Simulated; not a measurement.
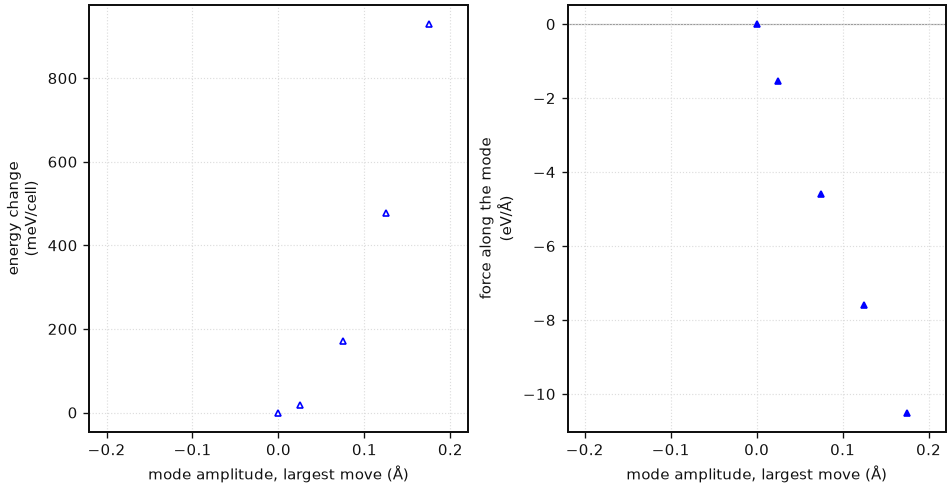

The picture above shows the energy change and force along the mode against mode amplitude for Ta₂C, space group P-3m1 (No. 164).

The given structure:
```
CELL_PARAMETERS angstrom
-3.09530 0.00000 0.00000
0.00000 0.00000 -4.92108
0.00000 -5.36122 0.00000
ATOMIC_POSITIONS crystal
Ta 0.50000 0.74712 0.16667
Ta 0.00000 0.74712 0.66667
Ta 0.00000 0.25288 0.33333
Ta 0.50000 0.25288 0.83333
C 0.00000 0.00000 0.00000
C 0.50000 0.00000 0.50000
```

Displacement pattern for amplitude 1 (x, y, z for each atom, in the order of the cell):
| atom | x | y | z |
| --- | --- | --- | --- |
| Ta1 | 0.67 | 0.10 | 0.74 |
| Ta2 | −0.67 | −0.10 | −0.74 |
| Ta3 | −0.67 | 0.10 | 0.74 |
| Ta4 | 0.67 | −0.10 | −0.74 |
| C5 | 0.38 | 0.00 | 0.00 |
| C6 | −0.38 | 0.00 | 0.00 |

Computed with an electronic-structure code: a normal mode of the cell frozen into a crystal at growing amplitude, by plane-wave density functional theory with PAW datasets, free energies less that of the undisturbed cell; scalar-relativistic. Level: PBEsol, no spin polarisation.

```
       setting                   value
   wave cutoff                  420 eV
        k mesh                16×10×10
   occupations                Gaussian
smearing width                 0.15 eV
       k shift  (0, 0, 0) (mesh steps)
         start                 relaxed
```

The points at mode amplitude −0.15, −0.05, 0.1 and 0.2 follow from computed ones by symmetry.

The points at mode amplitude −0.200 Å, −0.150 Å, −0.100 Å, −0.050 Å, 0.050 Å, 0.100 Å, 0.150 Å and 0.200 Å are left out of the plot. What values does the calculation give there?

```tsv
mode amplitude, largest move (Å)	energy change (meV/cell)	force along the mode (eV/Å)
-0.200	1209.6	11.9
-0.150	684.7	9.1
-0.100	305.7	6.1
-0.050	76.6	3.1
0.050	76.6	-3.1
0.100	305.7	-6.1
0.150	684.7	-9.1
0.200	1209.6	-11.9
```

Timing: 9 of the runs behind this (PBEsol single point; inputs of 6 atoms) took 8.1 to 18 s of wall time each (median 14 s), on 2 threads of AMD EPYC 9R45 (Zen 5). Launch command: `dft run input.yaml --threads 2 --pin off --max-ram 5120MiB --backend cpu --events-out ev --progress --plain --runs-dir out`. The hosts were shared, and the program was a development build.
